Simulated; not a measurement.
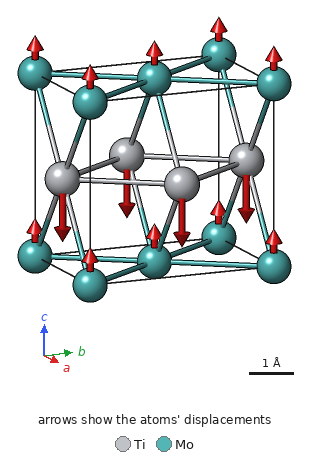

One vibrational mode of a crystal of TiMo at the zone centre. The red arrows are the displacements of the atoms (eigenvector over the root of the mass), of arbitrary overall length and sign. The picture is a ball-and-stick view of the conventional cell (2 times the calculation's cell), seen slightly off an axis. Lengths and directions refer to the drawn axes.

Theory: DFT PBE, scalar-relativistic, plane waves, PAW. (plane-wave cutoff 420 eV; k-point mesh 20 × 20 × 14; occupations fermi dirac; smearing width 0.15 eV; no spin polarisation)

The frequencies depend somewhat on the k-mesh and the smearing.

Describe the mode and give its frequency.

This is the B₁u mode at 228 cm⁻¹, the highest optical level, infrared-active by symmetry. The Ti sublattice moves against the Mo sublattice, along c; the kinetic energy is shared as Ti 67 %, Mo 33 %. The crystal is a metal, so free carriers screen the infrared response.

Cost: the PBE phonon run behind this took 4.9 min on one thread of Intel Xeon at 2.7 GHz, with a peak memory of 1.6 GiB. The host was shared, so the time is rough. The program was a development build.
